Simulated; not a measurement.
Convergence test: the smearing width is varied and all else is held.
AlCu (C2/m, 10 atoms in the cell); the program, DFT PBE, scalar-relativistic, plane waves, PAW; cutoff 420 eV, 5×5×5 k-mesh, Gaussian smearing.
ΔE is the free energy less its value at the smallest setting, 0.01 eV.
Dashed lines or grey bands mark the tolerance: 1 meV/atom, 0.005 eV/Å and 0.1 GPa.
The atoms sit off their equilibrium sites.
Values: 0.4 eV, 0.2 eV, 0.1 eV, 0.05 eV and 0.01 eV.

How do the results converge (to 1 meV/atom, 0.005 eV/Å and 0.1 GPa)?

The free energy is within 1 meV/atom of the smallest setting's value from 0.1 eV down. It is off by −7.7 meV/atom at 0.4 eV and −1.7 meV/atom at 0.2 eV. The largest force is within 0.005 eV/Å of the smallest setting's value from 0.1 eV down. It is 0.595 eV/Å at 0.4 eV, 0.583 eV/Å at 0.2 eV and 0.572 eV/Å at 0.01 eV. The pressure is within 0.1 GPa of the smallest setting's value from 0.2 eV down. It is 0.67 GPa at 0.4 eV and 0.53 GPa at 0.01 eV. The free energy falls with the width because it holds the −TS term of the fractional occupations.

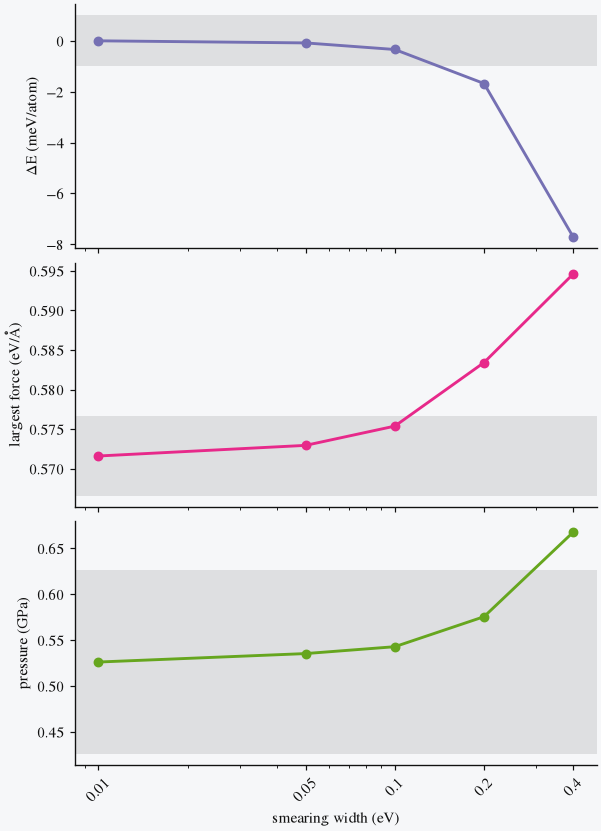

Cost: 5 timed runs behind this (PBE single point; inputs of 10 atoms) needed 13 to 19 s of wall time each (median 16 s), on 2 threads of Intel Xeon Platinum 8259CL (Skylake/Cascade Lake). The hosts were shared with other jobs. The program was a development build.
